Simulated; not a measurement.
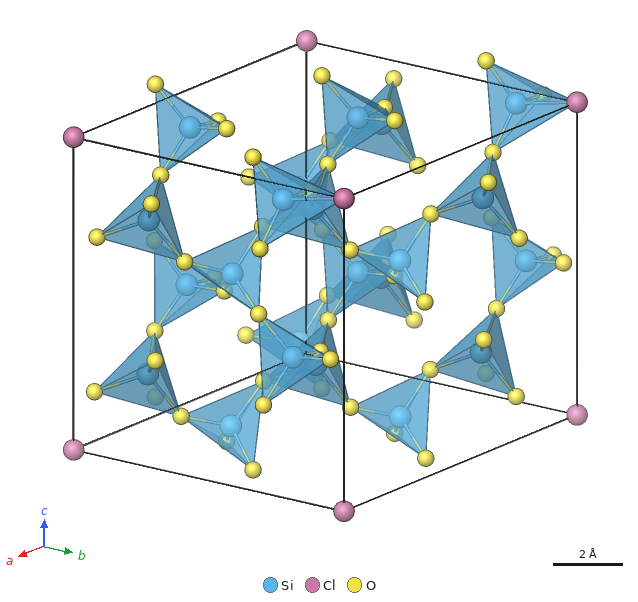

The crystal in a polyhedral representation, seen from a general direction. The box is the simulation cell; atoms on or close to its faces, edges and corners are drawn wherever they repeat. Some atoms of the next cells are drawn as well.

A stick is drawn for Cl–Si up to 2.47 Å, O–Si up to 2.05 Å (cut-off distances).

The composition is Si18ClO35.

### Which atoms are bonded to O?

Each O has two Si in a bent arrangement at about 1.6 to 1.7 Å.

### In how many dimensions do the bonds extend?

The bonds build a three-dimensional framework.

It derives from a measured structure from the Crystallography Open Database, repeated into a supercell with a point defect put in. The atoms were relaxed in a fixed cell with DFT, PBE, plane-wave PAW, scalar-relativistic.

Timing: the run behind this (54 atoms in its input) took 7.3 min (wall time) on 4 threads of Arm Neoverse V1. The host was shared with other jobs. The program was a development build.
